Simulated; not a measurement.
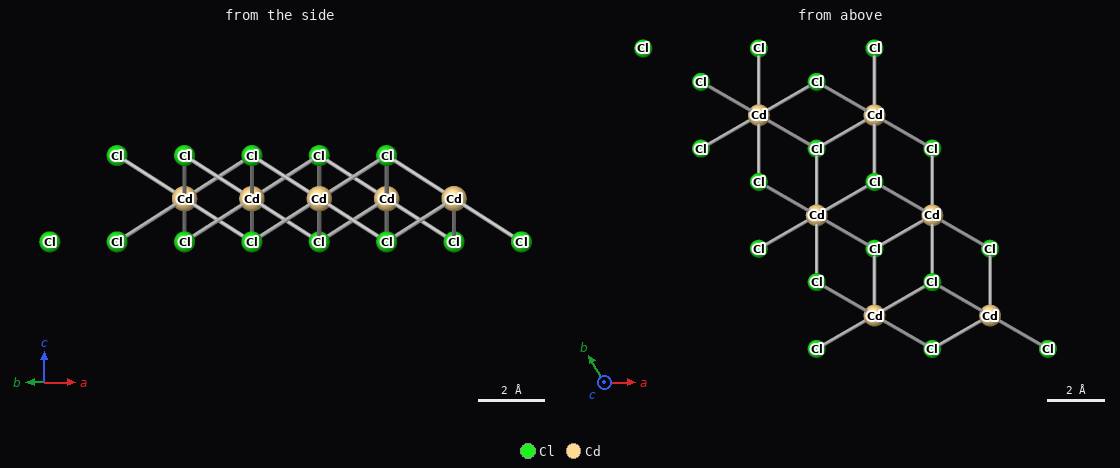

A ball-and-stick picture of a periodic sheet, seen from the side and from above. The surface normal points up in side views; the vacuum is left out. 2×3 cells are drawn in the plane, with atoms at the edges repeated.

The cell holds 1 Cd, 2 Cl.

Q: How is each face terminated?

A: The top face ends in Cl, the bottom face in Cl. The two faces are alike.

Q: What is the slab's thickness, atom centre to atom centre?

A: About 2.6 Å from the lowest to the highest atom.

Q: What is the stacking of atomic planes, top to bottom?

A: Three planes: Cl / Cd / Cl.

Q: Describe the coordination and connectivity.

A: The Cl atoms are each bonded to three Cd in a trigonal pyramidal arrangement at about 2.7 Å. Cd is coordinated by six Cl in a distorted octahedral arrangement at about 2.7 Å. The contacts within bonding distance build CdCl2 layers parallel to the surface.

Starting structure: a structure based on an entry of the Crystallography Open Database, from which a slab or single sheet was cut. The cell was then strained or its atoms displaced on purpose. The atoms were relaxed in a fixed cell with DFT PBE+D3(BJ), scalar-relativistic, plane waves, PAW.

The PBE+D3(BJ) relaxation behind this (3 atoms in its input) took 67 s of wall time on one thread (processor not recorded). The program was a development build.
